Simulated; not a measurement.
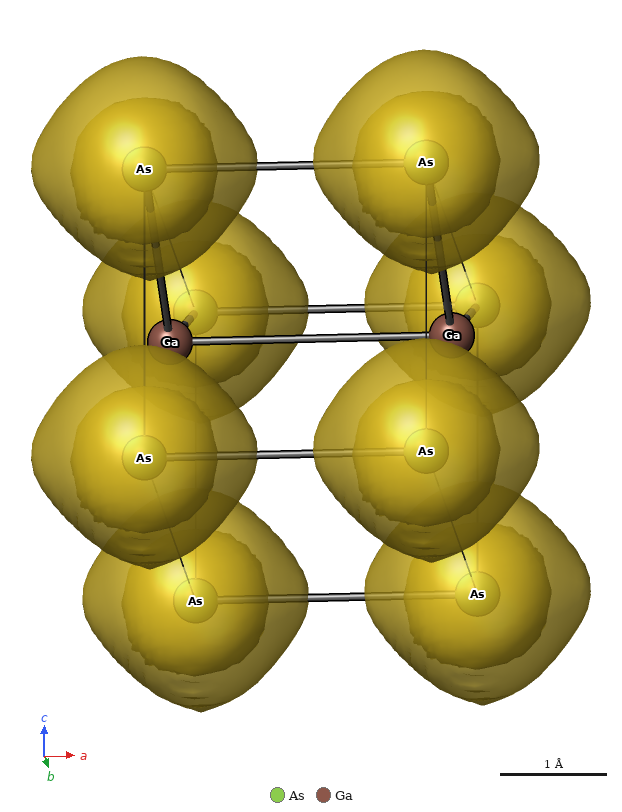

Figure. GaAs. Isosurface of the electron localisation function at 0.6 (yellow), seen at an oblique angle. Only the valence region is drawn (cores and ρ < 0.01 e/Å³ removed). Sticks mark near contacts.

Space group Pmm2; a structure from a database of computed crystals, not necessarily the ambient phase; computed pressure about −6 GPa in this cell.

Computed with an electronic-structure code, Kohn-Sham DFT of a periodic cell, LDA, built-in PAW.

Describe the localisation domains.

The surface consists of one region wrapped around As (its valence shell), counted in one cell of 2 atoms. Regions shared between cells count once.

Values along the shortest contacts:
As–As (2.69 Å): the ELF peaks at about 0.65 between the atoms. Ga–Ga (2.69 Å): the ELF reaches about 0.55 near the midpoint.

The LDA single point behind this (2 atoms in its input) took 3.1 s of wall time on 2 threads of Intel Xeon Platinum 8488C (Sapphire Rapids), with a peak memory of 0.44 GiB. The host was shared, and the program was a development build.
